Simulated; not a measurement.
**Run report: Al$_{15}$BP$_{16}$, geometry relaxation (part 1 of 3)**

System: Al$_{15}$BP$_{16}$ (defect cell, 32 atoms in the cell).
Method: DFT PBE, scalar-relativistic, plane waves, PAW, no spin polarisation.

The structure derives from a Materials Project entry. It belongs to a series of runs on one base structure; here: B on a Al site (a), charge +0, atoms relaxed at the host's cell.

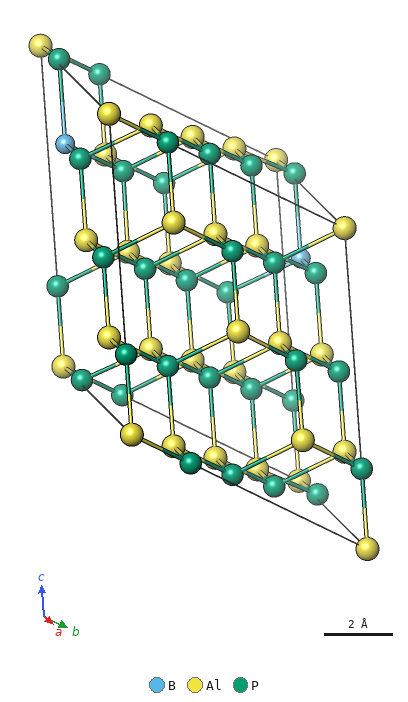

*The structure as given in the input (ball-and-stick view of the cell of the calculation, seen slightly off an axis). An atom can appear more than once, as a periodic image.*

Near neighbours in the periodic cell (some may lie outside the picture): B has 4 P at 2.32 to 2.52 Å; Al has 4 P at 2.30 to 2.47 Å; P has 3 Al at 2.30 to 2.47 Å and 1 B at 2.32 to 2.52 Å; P has 4 Al at 2.38 Å.

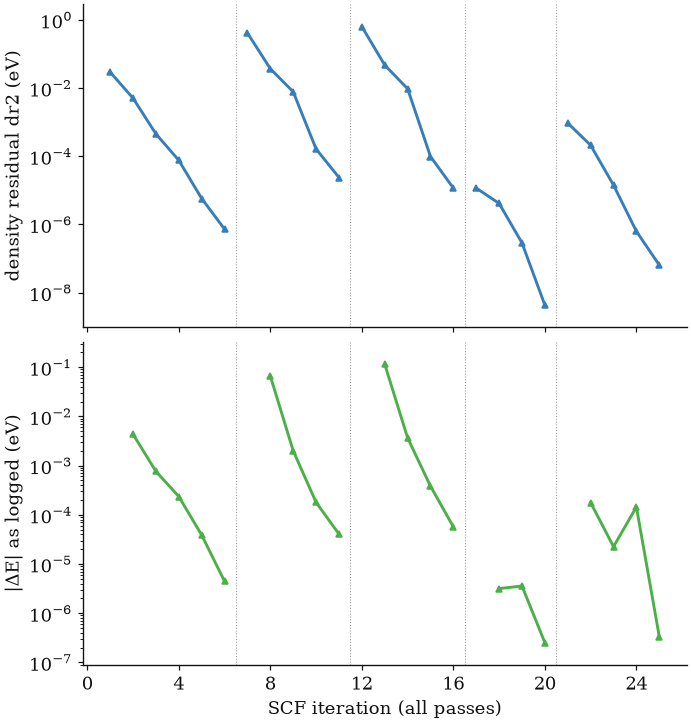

*Convergence of the self-consistent field: density residual dr2 and size of the energy change against the SCF iteration. The dotted lines part the SCF passes of the relaxation: geometry steps, rejected trials and re-solves on a re-selected basis.*

The 5 passes take 4 to 6 iterations each, 25 in all.

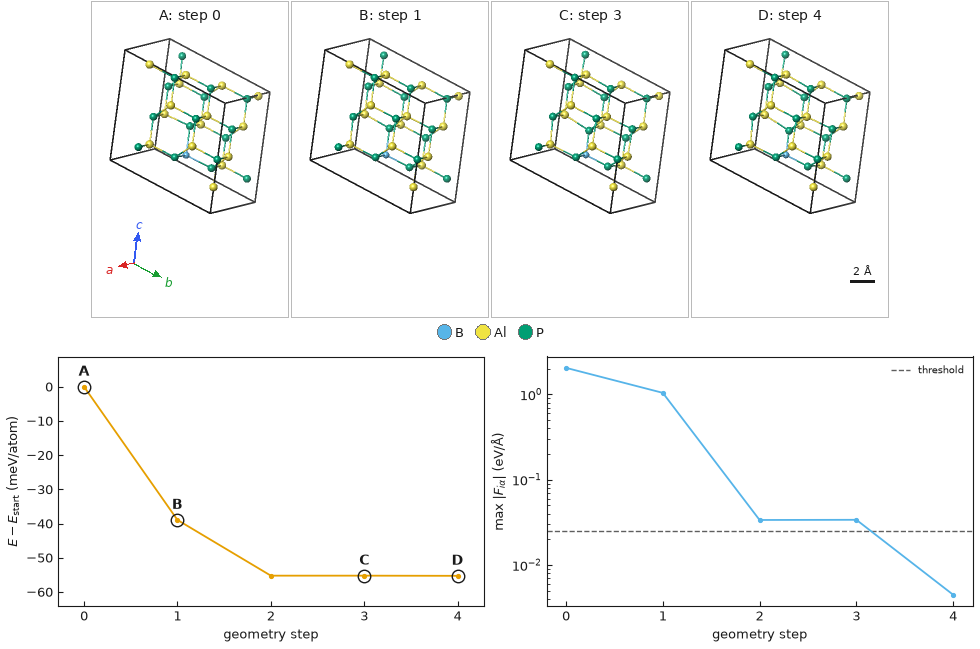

*Frames of the relaxation (ball-and-stick view of the cell of the calculation (origin shifted), seen slightly off an axis) above the curves, on which the letters mark them (the first geometry is step 0 here and step 1 in the log).*

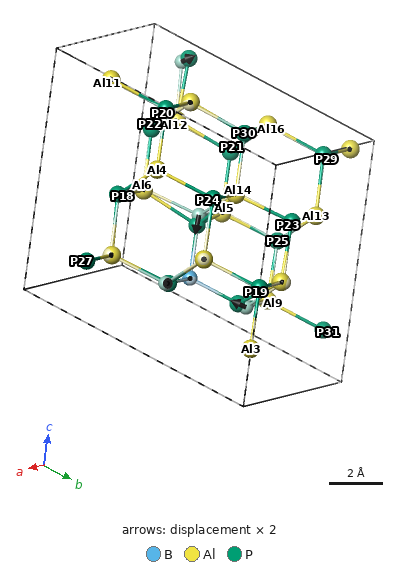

*Start (faint) and end (solid) with the displacements as black arrows, magnified 2 times (ball-and-stick view of the cell of the calculation (origin shifted), seen slightly off an axis).*

P17 moves most: 0.39 Å. Largest moves by element: P 0.39 Å, Al 0.09 Å, B 0.07 Å. The cell doesn't change. Distances before and after: B1–P17 2.523 → 2.089 Å, B1–P28 2.435 → 2.089 Å, B1–P32 2.395 → 2.089 Å, B1–P26 2.315 → 2.089 Å. Among the angles that change: Al12–P28–Al15 112.6° → 103.9°, Al5–P17–Al14 112.2° → 103.9°, P17–Al5–P21 106.9° → 115.1°. Over 4 geometry steps the energy falls by 55.3 meV per atom. Largest force component: 2.1 eV/Å at the start, 0.0045 eV/Å at the end. (Atoms are counted from 1 in the order of the input.)

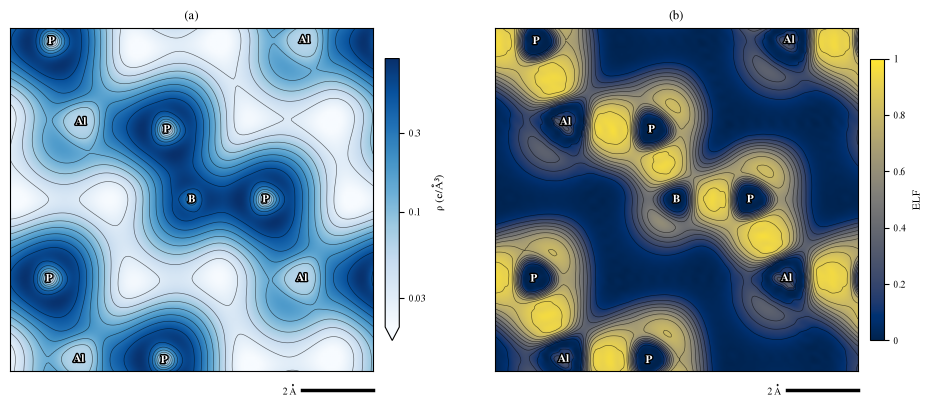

*(a) valence pseudo-density; (b) electron localisation function on the (010) plane of the calculation cell.*

The section cuts through B, Al and P sites. B–P (2.09 Å): the density is about 0.72 e/Å³ at the midpoint; the ELF peaks at about 0.95 between the atoms, which marks a shared electron pair. Away from the nuclei the density in this plane falls to 0.02 e/Å³ at its lowest. The fields are those of the smooth PAW valence density.

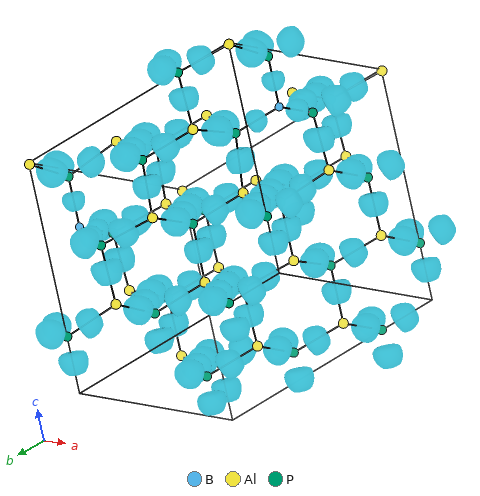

*Isosurface of the ELF at 0.85 (cyan), seen at an oblique angle. Core shells and regions of very low density are left out. Sticks mark near contacts. The outline is the calculation cell.*

Along the contacts the grid gives the following. Al–P (2.38 Å): the ELF peaks at about 0.95 between the atoms (a covalent bond).

The input and output of the run follow.

## Input file
```yaml
crystal:
  lattice:
    - [5.5073398859, 5.5073398859, -5.5073398859]
    - [-5.5073398859, -5.5073398859, -5.5073398859]
    - [-5.5073398859, 5.5073398859, 5.5073398859]
  atoms:
    - { symbol: B, position: [0.2569814937, 0.005682833, 0.7499370325] }
    - { symbol: Al, position: [0.5, 0.75, 0.75] }
    - { symbol: Al, position: [0.75, 0.5, 0.75] }
    - { symbol: Al, position: [0.75, 0.0, 0.25] }
    - { symbol: Al, position: [0.0, 1.0, 0.0] }
    - { symbol: Al, position: [0.25, 0.75, 0.0] }
    - { symbol: Al, position: [0.5, 0.5, 0.0] }
    - { symbol: Al, position: [0.75, 0.25, 0.0] }
    - { symbol: Al, position: [0.0, 0.25, 0.75] }
    - { symbol: Al, position: [0.5, 0.0, 0.5] }
    - { symbol: Al, position: [0.75, 0.75, 0.5] }
    - { symbol: Al, position: [0.0, 0.75, 0.25] }
    - { symbol: Al, position: [0.25, 0.5, 0.25] }
    - { symbol: Al, position: [0.5, 0.25, 0.25] }
    - { symbol: Al, position: [0.0, 0.5, 0.5] }
    - { symbol: Al, position: [0.25, 0.25, 0.5] }
    - { symbol: P, position: [0.2573628075, 1.0055175186, 0.014534385] }
    - { symbol: P, position: [0.5, 0.75, 0.0] }
    - { symbol: P, position: [0.75, 0.5, 0.0] }
    - { symbol: P, position: [0.75, 0.0, 0.5] }
    - { symbol: P, position: [0.0, 1.0, 0.25] }
    - { symbol: P, position: [0.25, 0.75, 0.25] }
    - { symbol: P, position: [0.5, 0.5, 0.25] }
    - { symbol: P, position: [0.75, 0.25, 0.25] }
    - { symbol: P, position: [0.0, 0.25, 0.0] }
    - { symbol: P, position: [0.4987298255, 0.9999010557, 0.7532240032] }
    - { symbol: P, position: [0.75, 0.75, 0.75] }
    - { symbol: P, position: [0.0058853846, 0.7437808649, 0.4975344628] }
    - { symbol: P, position: [0.25, 0.5, 0.5] }
    - { symbol: P, position: [0.5, 0.25, 0.5] }
    - { symbol: P, position: [0.0, 0.5, 0.75] }
    - { symbol: P, position: [0.2478863833, 0.2544252063, 0.7524941668] }
  host:
    lattice:
      - [0.0, 2.7536699429, 2.7536699429]
      - [2.7536699429, 0.0, 2.7536699429]
      - [2.7536699429, 2.7536699429, 0.0]
    atoms:
      - { symbol: Al, position: [0.0, 0.0, 0.0] }
      - { symbol: P, position: [0.75, 0.75, 0.75] }
basis:
  ecutwfc: 420
  xc_grid: 2
kpoints:
  mp_grid: { grid: [2, 2, 2], shift: [0.5, 0.5, 0.5] }
hamiltonian:
  xc: pbe
scf:
  occupations: { method: gaussian, width: 0.01 }
output:
  forces: true
  stress: false
  eigenvalues: true
  charged_corrections:
    defect_position: [0.25, 0.0, 0.75]
    epsilon: [[10.3826, 0.0, 0.0], [0.0, 10.3826, 0.0], [0.0, 0.0, 10.3826]]
  write_density: true
  write_potential: true
  elf: true
  volumetric_format: npy
relax:
  adjacent_minimum: "off"
  f_tol: 0.025
  max_steps: 45
```

Launch command:
```bash
dft run input.yaml --threads 4 --pin off --max-ram 10240MiB --backend cpu --events-out ev --progress --plain --runs-dir out
```

## Output
```
Engine: dft, x86_64-unknown-linux-gnu
Pseudopotentials: kind: paw
Pseudopotential: B, paw, valence charge 3, recommended cutoff 420 eV (normal), B.paw
Pseudopotential: Al, paw, valence charge 3, recommended cutoff 420 eV (normal), Al.paw
Pseudopotential: P, paw, valence charge 5, recommended cutoff 420 eV (normal), P.paw
Functional definition: PBE
  parameter kappa = 0.804
  parameter beta = 0.06672455060314922
  exchange = pbe_x(kappa = kappa, mu = beta*pi^2/3)
  correlation = pbe_c(beta = beta)
Crystal: 32 atoms, lattice volume = 668.168 Å³
Basis set: ecut = 420 eV, 13067 PW (Γ), exchange–correlation on 128×128×128 points (8 copies of the dense FFT grid, shifted against one another)
Bands: 96, of which v1, the nominal top of the filled ones, is band 64 counted from 1 (63 counted from 0)
Symmetry: 1 space group operations
Space group: P1 (ITA 1), of the structure as read, at distance tolerance 8.7e-5 Å
k-points: 4 of 8 (time reversal used)
Non-local potential: B, projectors of the file, l = 0: 2, l = 1: 2, l = 2: 1
Non-local potential: Al, projectors of the file, l = 0: 2, l = 1: 2, l = 2: 1
Non-local potential: P, projectors of the file, l = 0: 2, l = 1: 2, l = 2: 2
PAW form: soft (Blöchl's): semilocal exchange-correlation on the pseudo side does not see the compensation charge
PAW one-centre angular grid: B, 110 points (default); XC on 64 Gauss nodes
PAW one-centre angular grid: Al, 110 points (default); XC on 64 Gauss nodes
PAW one-centre angular grid: P, 110 points (default); XC on 64 Gauss nodes
Initial density: superposition of atomic densities (neutral atoms: chi_scale 0, normalization atom), corrected by the library's trained network
Initial wavefunctions: pseudopotential atomic-orbital guess
Functional: x = pbe(κ = 0.804, μ = 0.2195149727645171), c = pbe(β = 0.06672455060314922)
SCF iter   1: F=—  HF=-20325.924165 eV  |F-HF|=—  |Δ(HF+E_count)|=         —  Δρ=1.47e-3  dr2=2.93e-2  ethr=1.77e-3  ⟨swp⟩=8.2  Hψ=2084  notcnv=0  defer=58
preconditioner: auto → Resta (q_TF=auto, 2.071 Å⁻¹)  ε∞=4.8  [insulator: Δε(μ)=2.159 eV  Ē_g=8.326 eV  σ=0.010 eV  W_gap=1.00  n_scr=86 (ndim 8)  ℏωp=16.3 eV  f_vac=0.000  D(μ)=0.00/eV (n_scr^D=0)  ε∞_Penn≈4.8]
SCF iter   2: F=—  HF=-20325.919837 eV  |F-HF|=—  |Δ(HF+E_count)|=   4.33e-3  Δρ=6.72e-4  dr2=5.03e-3  ethr=2.29e-5  ⟨swp⟩=3.0  Hψ=713  notcnv=0  defer=106
SCF iter   3: F=—  HF=-20325.920601 eV  |F-HF|=—  |Δ(HF+E_count)|=   7.64e-4  Δρ=2.17e-4  dr2=4.51e-4  ethr=3.93e-6  ⟨swp⟩=2.8  Hψ=540  notcnv=0  defer=106
SCF iter   4: F=—  HF=-20325.920836 eV  |F-HF|=—  |Δ(HF+E_count)|=   2.35e-4  Δρ=7.27e-5  dr2=7.56e-5  ethr=3.52e-7  ⟨swp⟩=2.0  Hψ=486  notcnv=0  defer=106
iter 5 did not close the SCF: its close was put off for the readings that it lacked (scf_convergence_deferred on its scf_iter line)
SCF iter   5: F=-20325.920877 eV  HF=-20325.920875 eV  |F-HF|=2.18e-6  |Δ(HF+E_count)|=   3.87e-5  Δρ=2.45e-5  dr2=5.73e-6  ethr=5.91e-8  ⟨swp⟩=2.0  Hψ=531  notcnv=0  defer=106
SCF iter   6: F=-20325.920879 eV  HF=-20325.920880 eV  |F-HF|=1.02e-7  |Δ(HF+E_count)|=   4.45e-6  Δρ=6.28e-6  dr2=7.24e-7  ethr=4.48e-9  ⟨swp⟩=23.2  Hψ=4273  notcnv=0
SCF 1 converged in 6 iterations: F = -20325.920879 eV  dr2 = 7.24e-7
  greatest PAW one-centre occupation: 0.783 electrons in one spin orbital (limit 2), on the P atom at site 16 (counted from 0), in its partial waves of l = 0
relax step   1: F+E_penalty+E_count = -20325.92087945 eV  Δ(F+E_penalty+E_count) = +0.000e0 eV  max|allowed force component| = 2.050e0 eV/Å  Δτ_max = 0.0000 Å  (6 SCF iters, dr2 threshold 1.56e-5 eV, accepted)
Initial density: handed on by an earlier stage of this run
Initial wavefunctions: those handed on with the density
iter 1 solved again at ethr=2.96e-4 eV; its pass at ethr=3.10e-3 eV (dr2=3.79e-1 eV) is discarded
SCF iter   1: F=—  HF=-20327.235363 eV  |F-HF|=—  |Δ(HF+E_count)|=         —  Δρ=6.27e-3  dr2=4.11e-1  ethr=2.96e-4  ⟨swp⟩=2.0  Hψ=1544  notcnv=0  defer=112
preconditioner: auto → Resta (q_TF=auto, 2.071 Å⁻¹)  ε∞=4.8  [insulator: Δε(μ)=2.348 eV  Ē_g=8.356 eV  σ=0.010 eV  W_gap=1.00  n_scr=86 (ndim 8)  ℏωp=16.3 eV  f_vac=0.000  D(μ)=0.00/eV (n_scr^D=0)  ε∞_Penn≈4.8]
SCF iter   2: F=—  HF=-20327.169148 eV  |F-HF|=—  |Δ(HF+E_count)|=   6.62e-2  Δρ=2.60e-3  dr2=3.68e-2  ethr=2.96e-4  ⟨swp⟩=3.2  Hψ=499  notcnv=0  defer=112
SCF iter   3: F=—  HF=-20327.167144 eV  |F-HF|=—  |Δ(HF+E_count)|=   2.00e-3  Δρ=1.14e-3  dr2=7.74e-3  ethr=2.88e-5  ⟨swp⟩=2.2  Hψ=461  notcnv=0  defer=112
SCF iter   4: F=—  HF=-20327.166965 eV  |F-HF|=—  |Δ(HF+E_count)|=   1.79e-4  Δρ=1.42e-4  dr2=1.63e-4  ethr=6.05e-6  ⟨swp⟩=3.0  Hψ=491  notcnv=0  defer=112
SCF iter   5: F=-20327.167009 eV  HF=-20327.167005 eV  |F-HF|=3.30e-6  |Δ(HF+E_count)|=   4.06e-5  Δρ=5.03e-5  dr2=2.37e-5  ethr=7.81e-8  ⟨swp⟩=23.2  Hψ=4532  notcnv=0
SCF 2 converged in 5 iterations: F = -20327.167009 eV  dr2 = 2.37e-5
  greatest PAW one-centre occupation: 0.780 electrons in one spin orbital (limit 2), on the P atom at site 21 (counted from 0), in its partial waves of l = 0
relax step   2: F+E_penalty+E_count = -20327.16700865 eV  Δ(F+E_penalty+E_count) = -1.246e0 eV  max|allowed force component| = 1.044e0 eV/Å  Δτ_max = 0.1949 Å  (5 SCF iters, dr2 threshold 1.00e-4 eV, accepted)
iter 1 solved again at ethr=4.68e-4 eV; its pass at ethr=3.10e-3 eV (dr2=5.99e-1 eV) is discarded
```

Cost: the PBE relaxation behind this (32 atoms in its input) took 17 s of wall time on 4 threads of AMD EPYC 9R45 (Zen 5), with a peak memory of 1.5 GiB. The machine was shared, so the time is rough. The program was a development build.
